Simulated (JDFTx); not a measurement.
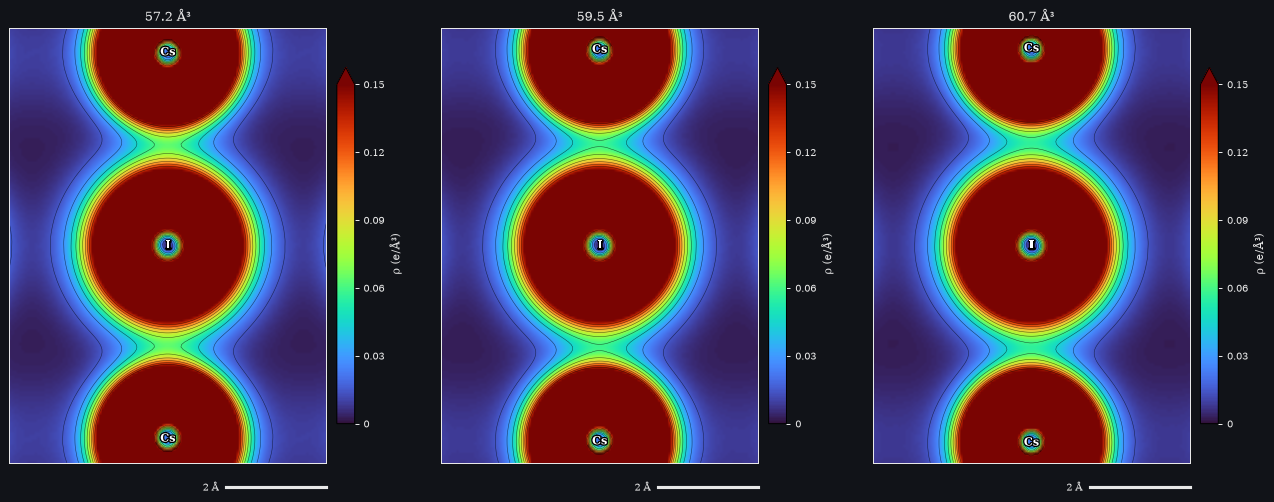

CsI. The valence electron density of cells scaled evenly to different volumes (given per atom above each panel), on the (011̄) plane of each (indices in the axes of the cell below), at one length scale and on one colour scale.

A structure from a database of computed crystals, not necessarily the ambient phase.

Method: Kohn-Sham DFT of a periodic cell, PBE, PseudoDojo-SR-PBE-0.5-standard in JDFTx.

The largest cell:

```
Cs I
1.0
     0.00000    3.98167    3.98167
     3.98167    0.00000    3.98167
     3.98167    3.98167    0.00000
Cs I
1 1
Direct
  0.00000 0.00000 0.00000
  0.50000 0.50000 0.50000
```

| volume (Å³/atom) | Cs–I contact in the plane (Å) | ρ at its midpoint (e/Å³) | pressure (GPa) | gap on the mesh (eV) | 
| --- | --- | --- | --- | --- |
| 57.17 | 3.852 | 0.066 | 0.5 | 3.99 | 
| 59.55 | 3.905 | 0.061 | 0.1 | 3.90 | 
| 60.74 | 3.931 | 0.058 | 0.0 | 3.86 | 
| 61.93 | 3.956 | ? | ? | ? | 
| 63.12 | 3.982 | 0.054 | −0.3 | 3.78 | 

What values belong in the row with question marks?

Over the known rows ln ρ falls by 1.56 per Å of Cs–I distance (a least-squares line), which gives 0.056 e/Å³ at 3.956 Å; the calculation gives 0.056 e/Å³. For the pressure, a straight line in volume between the neighbouring rows gives −0.1 GPa; the calculation gives −0.2. For the gap on the mesh, a straight line in volume between the neighbouring rows gives 3.82 eV; the calculation gives 3.82.

Timing: 5 timed runs behind this (PBE equation of state; inputs of 2 atoms) needed 1.9 to 2.2 min of wall time each (median 2 min), on one thread of Intel Xeon Platinum 8488C (Sapphire Rapids). Launch command: `jdftx -c 1 -i CsI.in -o CsI.out`. The hosts were shared, so the times are rough.
